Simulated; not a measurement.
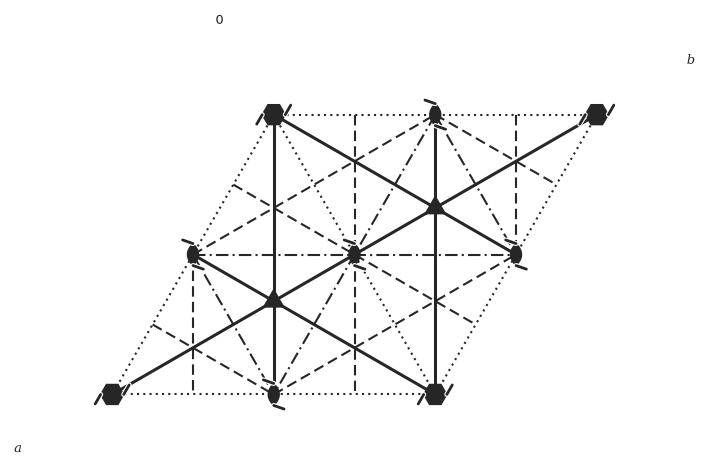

Symmetry elements of a space group, projected down c, computed from the operations of a computed or model structure of composition GaP.

Symbols follow the International Tables: origin at the upper left, the third axis towards the viewer; heavy, dashed, dotted, dash-dotted and dash-dot-dot lines are mirror, in-plane glide, out-of-plane glide, diagonal (n; with arrows d) and double (e) glide planes seen edge on; arrows at the rim are 2 (full head) and 2₁ (half head) axes in the plane; the corner sign is a plane parallel to the page; fractions are heights. Handed screw axes carry their printed symbol instead of tails.

> Give the Hermann–Mauguin symbol and number.

No. 186, P6₃mc; primitive hexagonal, point group 6mm, 12 general positions a cell.

> List the elements shown.

6₃ axes along c at (0, 0); 3 axes along c at (1/3, 2/3), (2/3, 1/3); 2₁ axes along c at (0, 1/2), (1/2, 0), (1/2, 1/2); mirror planes holding c and [1 2 0] or [2 1 0] or [−1 1 0]; in-plane glide planes holding c and [1 2 0] or [2 1 0] or [−1 1 0]; c glide planes normal to a*, at x = 0; n glide planes normal to a*, at x = 1/2; c glide planes normal to b*, at y = 0; n glide planes normal to b*, at y = 1/2; c glide planes holding c and [1 1 0]; diagonal glide planes holding c and [1 1 0]. Heights repeat every half period; positions are (a, b) fractions, modulo 1.

Run time: a run of the PBE cell relaxation behind this (4 atoms in its input) took 28 s on 2 threads of Arm Neoverse V1, with a peak memory of 0.39 GiB. Command: `dft run input.yaml --threads 2 --pin off --max-ram 5120MiB --backend cpu --events-out ev --progress --plain --runs-dir out`. The host was shared, and the program was a development build.
